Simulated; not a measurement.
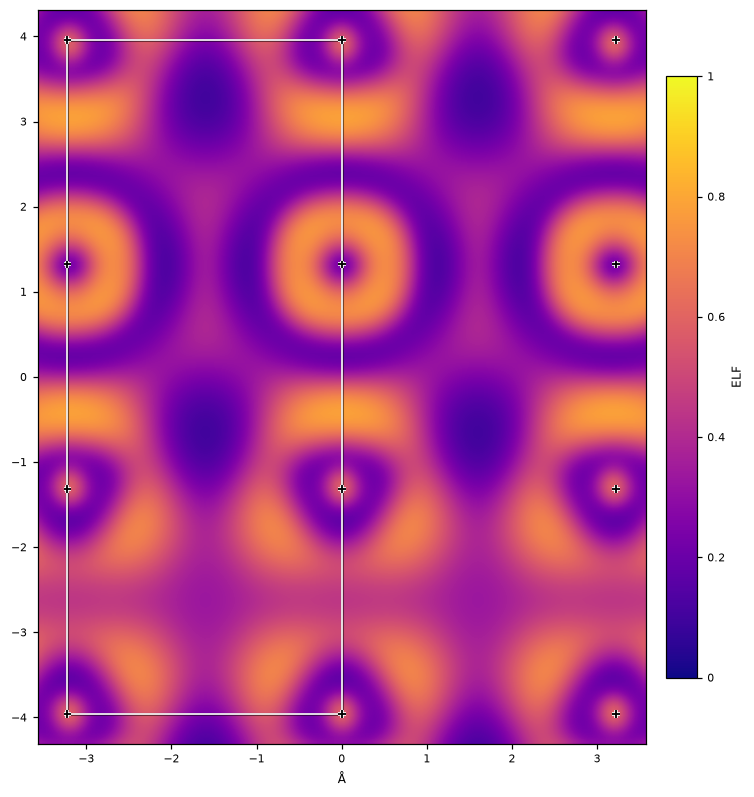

The ELF on a plane through atoms (crosses mark nuclei in the plane).

Level of theory: DFT, PBEsol, PAW with the program's default frozen-core files, scalar-relativistic.

Candidates:
A. Ru, a = 2.69 Å, b = 2.71 Å, c = 4.28 Å, α = 90.57°, β = 90.21°, γ = 119.57°. Space group P-1; changed on purpose from its base cell (equal xy, yz and zx shear strains of +1 %, PAW files); computed pressure about −6 GPa in this cell; computed without spin polarisation.
B. Si2Mo, a = 3.22 Å, b = 3.22 Å, c = 7.91 Å, α = 90.00°, β = 90.00°, γ = 90.00°. Space group I4/mmm; not relaxed (largest force 0.4 eV/Å); computed pressure about −7 GPa in this cell; computed without spin polarisation.
C. MgPd, a = 3.20 Å, b = 3.20 Å, c = 3.20 Å, α = 90.00°, β = 90.00°, γ = 90.00°. Space group Pm-3m; computed pressure about −5 GPa in this cell.

> Which system is this?

Candidate B: Si2Mo on the (100) plane of the conventional cell, which holds Si and Mo. Si–Mo (2.64 Å): the ELF peaks at about 0.80 in the valence shell of Si, 0.9 Å from its nucleus, and is about 0.40 at the midpoint.

Cost: 3 timed runs behind this (inputs of 2 to 3 atoms) took 3.6 to 24 s of wall time each, on one thread of Arm Neoverse V2 or Intel Xeon 6975P-C (Granite Rapids). The hosts were shared, so the times are rough. The program was a development build.
